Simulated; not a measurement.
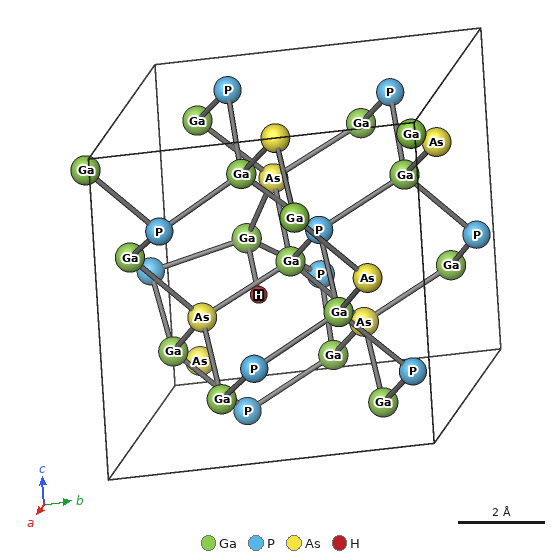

Ball-and-stick drawing of the structure, looking slightly off an axis. The edges of the supercell are marked. The host is Ga2AsP, in a cell of 28 sites, and the cell carries a charge of -1.

### Spot the defect.

An interstitial hydrogen atom. It is bonded to one Ga at about 1.7 Å.

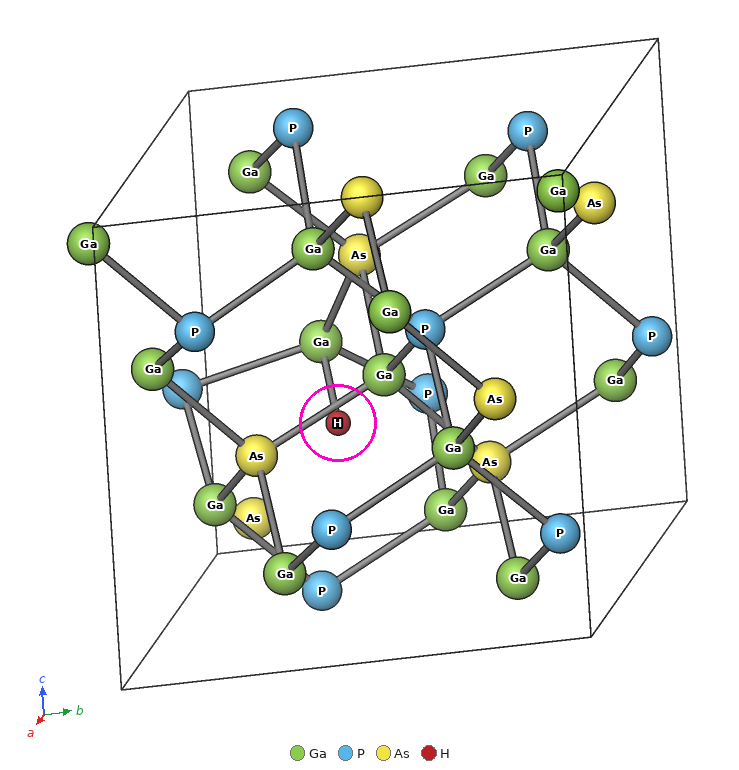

The same cell with a ring at the defect's site.

The atoms were relaxed in the host's cell with the program, DFT PBE, scalar-relativistic, plane waves, PAW.

Timing: the PBE relaxation behind this took 94 s of wall time on 4 threads of Intel Xeon 6975P-C (Granite Rapids). Shared machine; development build.
